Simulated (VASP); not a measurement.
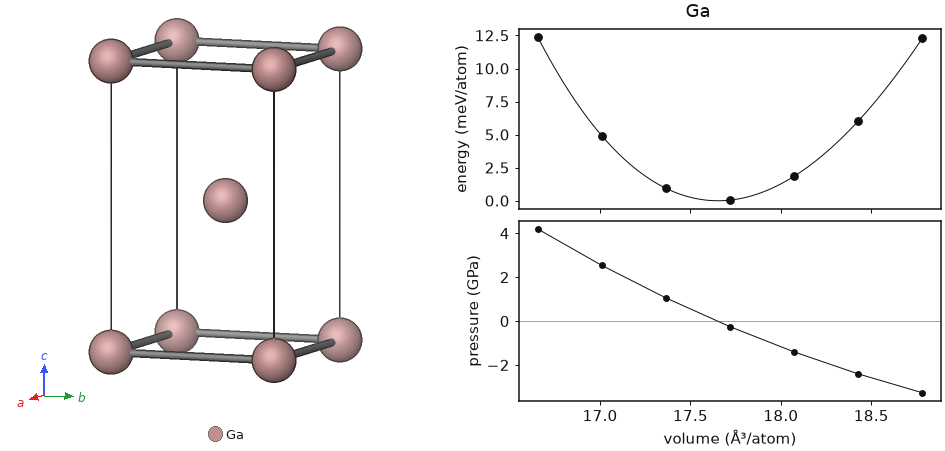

The figure shows the energy and pressure against volume for Ga, space group I4/mmm (No. 139). The conventional cell is drawn beside the plot.

The given structure:
```yaml
crystal:
  lattice:
    - [-1.38440, 1.38440, 2.31122]
    - [1.38440, -1.38440, 2.31122]
    - [1.38440, 1.38440, -2.31122]
  atoms:
    - { symbol: Ga, position: [0.00000, 0.00000, 0.00000] }
```

Calculation (VASP 6.6.1): plane-wave DFT, no spin polarisation; energies at scaled volumes of the given cell, shape and fractions fixed, counted from the fit's minimum, third-order Birch-Murnaghan fit. Level: PBEsol.

```csv
setting,value
k mesh,13×13×13
occupations,Fermi–Dirac
smearing width,0.05 eV
potentials,"VASP PAW PBE potentials, recommended"
wave cutoff,520 eV
```

### What equilibrium volume and bulk modulus follow from the curve?

A third-order Birch–Murnaghan fit gives V0 = 17.65 Å³/atom, B0 = 62.2 GPa and B′ = 5.5.

### How does the pressure vary with volume?

It falls from 4.20 GPa at volume 16.66 Å³/atom to −3.26 GPa at 18.78 Å³/atom, and changes sign near 17.65 Å³/atom.

Note: the atomic fractions, and in a volume scan the shape, are frozen while scaling, which makes layered, chain and framework solids too stiff.

Wall-clock times: PBEsol equation of state (7 runs), 21 s to 2.7 min each; PBEsol single point, 24 s. They ran on one MPI rank of Intel Xeon Platinum 8259CL (Skylake/Cascade Lake). Launch command: `mpirun -np 1 vasp_std > vasp.out`. This isn't a like-for-like benchmark. The hosts were shared with other jobs.
